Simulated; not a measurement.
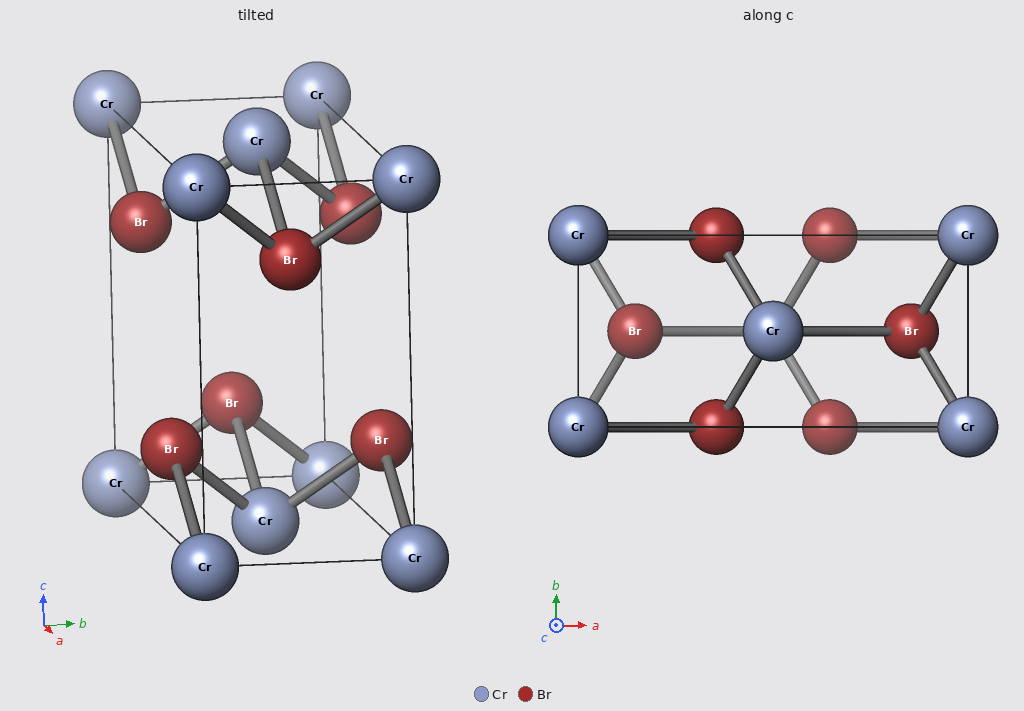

Ball-and-stick drawing of the structure, looking slightly off an axis and along the c axis. The frame is the conventional unit cell; atoms at its boundary are shown with their periodic copies.

Lattice: a = 7.489 Å, b = 3.662 Å, c = 6.507 Å, α = 90.00°, β = 96.41°, γ = 90.00°.

Sticks mark Br–Cr up to 3.21 Å (cut-off distances).

> What composition does the cell have?

CrBr2. The cell holds 2 Cr, 4 Br, counting shared atoms by their share.

> Lattice type?

Base-centred monoclinic.

> What is the Hermann-Mauguin symbol of the space group?

C2/m (No. 12), with Cr on 2a and Br on 4i.

It goes back to a structure listed in the Materials Project. Earlier steps of the study may have refined or changed the cell and positions. It was the input of a calculation with the program.

Run time: the run behind this (3 atoms in its input) needed 38 s on 2 threads of Intel Xeon 6975P-C (Granite Rapids), with a peak memory of 1.3 GiB. The host was shared, so the time is rough. The program was a development build.
